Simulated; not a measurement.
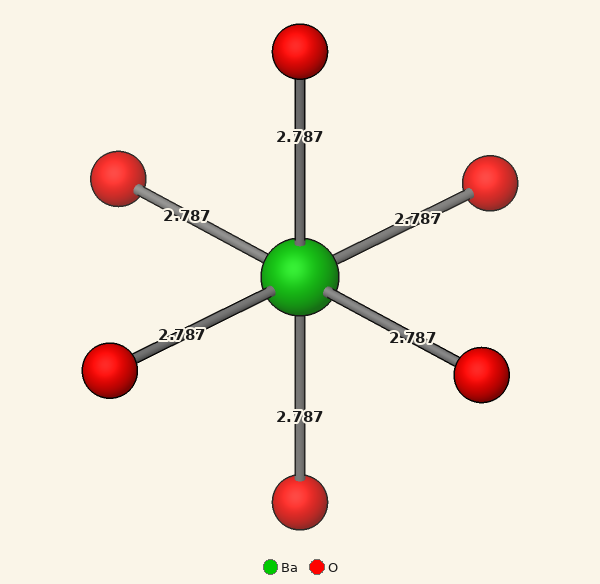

The surroundings of site Ba1 (at 0.000, 0.000, 0.000) in BaO in space group Fm-3m, with bond lengths in Å.

The cell is taken from the end point of a relaxation with the program, DFT PBE, scalar-relativistic, plane waves, PAW.

```yaml
crystal:
  lattice:
    - [5.57400, 0.00000, 0.00000]
    - [0.00000, 5.57400, 0.00000]
    - [0.00000, 0.00000, 5.57400]
  atoms:
    - { symbol: Ba, position: [0.00000, 0.00000, 0.00000] }
    - { symbol: O, position: [0.00000, 0.00000, 0.50000] }
    - { symbol: Ba, position: [0.00000, 0.50000, 0.50000] }
    - { symbol: O, position: [0.00000, 0.50000, 0.00000] }
    - { symbol: Ba, position: [0.50000, 0.00000, 0.50000] }
    - { symbol: O, position: [0.50000, 0.00000, 0.00000] }
    - { symbol: Ba, position: [0.50000, 0.50000, 0.00000] }
    - { symbol: O, position: [0.50000, 0.50000, 0.50000] }
```

Bond valence s = exp((R0 − d)/b), R0 fitted to published crystal structures with b = 0.37 Å; R0 in Å: Ba2+–O 2.279.

Q: Calculate the bond-valence sum of Ba1 from the bonds drawn.

A: 6 × 0.253 = 1.52 v.u., against a formal valence of 2: underbonded (bonds long for this ion) by 0.48.

Q: And over the whole structure?

A:
```tsv
site	x, y, z	formal valence	bond-valence sum	difference
Ba1	0.000, 0.000, 0.000	+2	1.53	-0.47
O1	0.000, 0.000, 0.500	−2	1.53	-0.47
```

These sums include all anions within 5 Å. The global instability index (root mean square of the differences over all atoms) is 0.47 v.u.: above 0.2, which by the usual rule of thumb marks a strained structure, or a parameter that doesn't suit the bond. Cells relaxed with PBE tend to have slightly long bonds, which would lower such sums; a cell held at other lengths needn't follow.

Timing: the PBE cell relaxation behind this (8 atoms in its input) needed 10 s of wall time on one thread of Intel Xeon 6975P-C (Granite Rapids), with a peak memory of 0.51 GiB. The command was `dft run input.yaml --threads 1 --pin off --max-ram 2560MiB --backend cpu --events-out ev --progress --plain --runs-dir out`. The host was shared with other jobs. The program was a development build.
